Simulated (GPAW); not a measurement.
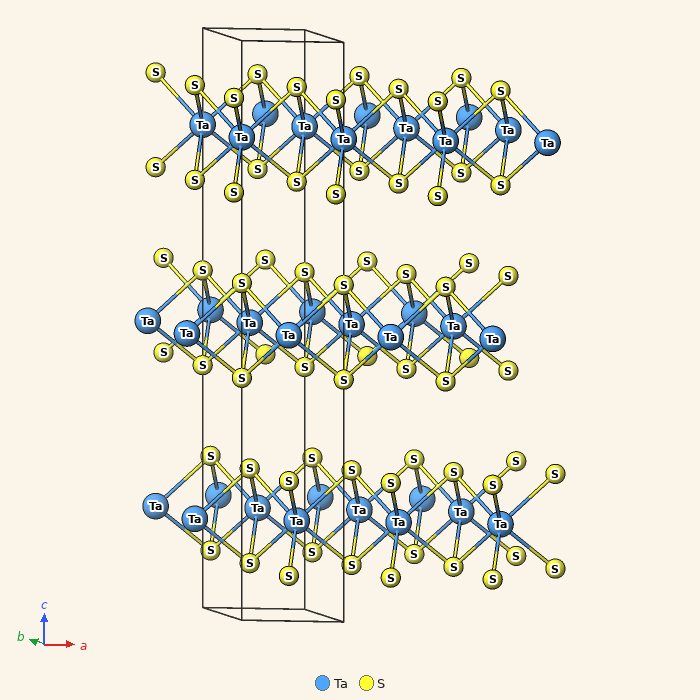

System TaS2 (space group R3m, No. 160); source of the atomic positions: a cell listed in the Materials Project, as set up for an electronic-structure calculation.

Bonds are taken as S–Ta below 2.8 Å. The graph is simplified in the usual way: terminal and isolated atoms are pruned, two-connected atoms become edges.

**What kind of net remains, and which atoms are its nodes?**

A binodal (3,6)-connected, two-periodic (layers) net: S is a 3-connected node; Ta is a 6-connected node, in the ratio 2:1.

**Which named net is it?**

It is the net of the trigonal-prismatic layers of 2H-MoS2.

**How do the layers lie?**

The layers lie parallel to (001).

**Give the point symbol of each node (shortest cycle at each angle).**

S: 4³; Ta: 4³·6¹².

Timing: the PBE single point behind this (3 atoms in its input) took 3.6 min (wall time) on one thread of Arm Neoverse V2. The host was shared with other jobs.
